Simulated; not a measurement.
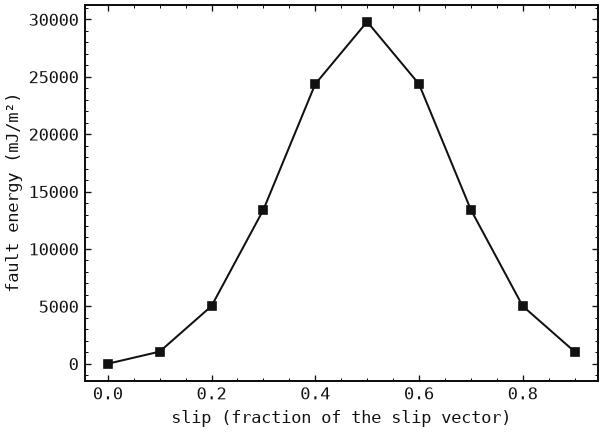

Caption: Fault energy against slip for AlGaN₂, space group P-4m2 (No. 115).

The points at slip 0.6, 0.7, 0.8 and 0.9 follow from computed ones by symmetry.

The highest fault energy among the points, the barrier to rigid slip along this vector, is 29800 mJ/m² at slip 0.5; no local minimum, hence no metastable fault, shows among the points. The spacing at cut is 1.15 Å.

Method: rigid slide of a crystal across a plane by tilting cell vector c, one fault a cell, unrelaxed, by plane-wave density functional theory with PAW datasets, free energies less that of the undisturbed cell; scalar-relativistic. Level: r2SCAN, no spin polarisation.

```
          setting                                       value
      wave cutoff                                      500 eV
           k mesh                                       7×7×2
      occupations                                    Gaussian
   smearing width                                     0.05 eV
          k shift                      (0, 0, 0) (mesh steps)
            start                                     relaxed
height of the cut               0 (fraction of cell vector c)
      slip vector  (0, 1) (multiples of cell vectors a and b)
```

The given structure:
```yaml
crystal:
  lattice:
    - [-3.13853, 0.00000, 0.00000]
    - [0.00000, -3.13853, 0.00000]
    - [0.00000, 0.00000, 13.26707]
  atoms:
    - { symbol: Al, position: [0.50000, 0.50000, 0.12317] }
    - { symbol: Al, position: [0.50000, 0.50000, 0.45650] }
    - { symbol: Al, position: [0.50000, 0.50000, 0.78983] }
    - { symbol: Ga, position: [0.00000, 0.00000, 0.28983] }
    - { symbol: Ga, position: [0.00000, 0.00000, 0.62317] }
    - { symbol: Ga, position: [0.00000, 0.00000, 0.95650] }
    - { symbol: N, position: [0.50000, 0.00000, 0.20286] }
    - { symbol: N, position: [0.50000, 0.00000, 0.53619] }
    - { symbol: N, position: [0.50000, 0.00000, 0.86953] }
    - { symbol: N, position: [0.00000, 0.50000, 0.04347] }
    - { symbol: N, position: [0.00000, 0.50000, 0.37681] }
    - { symbol: N, position: [0.00000, 0.50000, 0.71014] }
```

Keep in mind: atoms far too close at some points of the scan; odd k mesh can miss points on the zone edge.

Timing: 6 of the runs behind this (r2SCAN single point; inputs of 12 atoms) took 12 to 25 s of wall time each (median 22 s), on 2 threads of AMD EPYC 7R32 (Zen 2). Launch command: `dft run input.yaml --threads 2 --pin off --max-ram 5120MiB --backend cpu --events-out ev --progress --plain --runs-dir out`. The hosts were shared, and the program was a development build.
